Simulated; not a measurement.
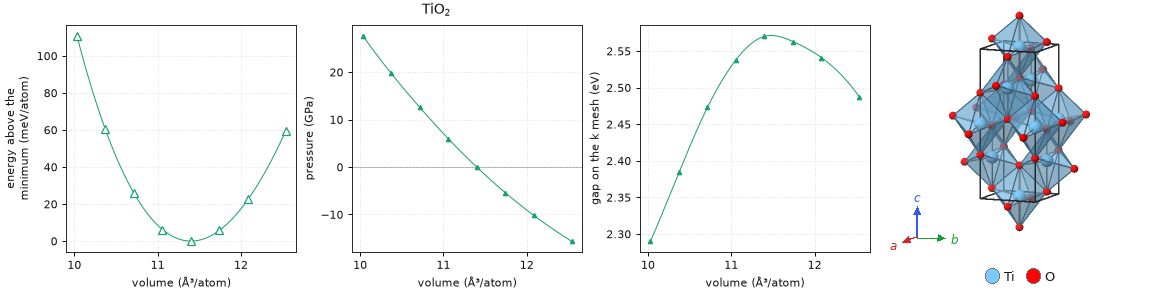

The figure shows the energy above the minimum, pressure and gap on the k mesh against volume for TiO₂, space group I4_1/amd (No. 141). The conventional cell is drawn beside the plot.

Cell as given: a = 3.778 Å, b = 3.778 Å, c = 5.486 Å, α = 110.14°, β = 110.14°, γ = 90.00°; 6 atoms.

Computed with an electronic-structure code: third-order Birch-Murnaghan fit to density functional energies at scaled volumes of the given relaxed cell, shape and atoms relaxed at each volume (as far as symmetry leaves them free); energies count from the fitted minimum; plane waves with PAW datasets, Γ-centred k mesh. Level: r2SCAN, no spin polarisation.

wave cutoff 500 eV; k mesh 8×8×6; occupations Gaussian; smearing width 0.02 eV.

### Give the fitted equation-of-state parameters.

A third-order Birch–Murnaghan fit gives V0 = 11.40 Å³/atom, B0 = 188 GPa.

### How does the pressure vary with volume?

It falls from 27.72 GPa at volume 10.030 Å³/atom to −15.64 GPa at 12.538 Å³/atom, and changes sign near 11.40 Å³/atom.

### What happens to the gap?

It stays open and runs from 2.290 eV at volume 10.030 Å³/atom to 2.487 eV at 12.538 Å³/atom, with its largest value, 2.570 eV, at 11.398 Å³/atom.

Wall time of the runs with 6 atoms in the input, where recorded: r2SCAN fixed-volume relaxation (7 runs), 53 s to 3.4 min each; r2SCAN cell relaxation, 4.1 min. They ran on one thread of Intel Xeon 6975P-C (Granite Rapids) or Intel Xeon at 2.7 GHz. The times give a sense of scale, and aren't a controlled comparison. The hosts were shared, so the times are rough. The program was a development build.
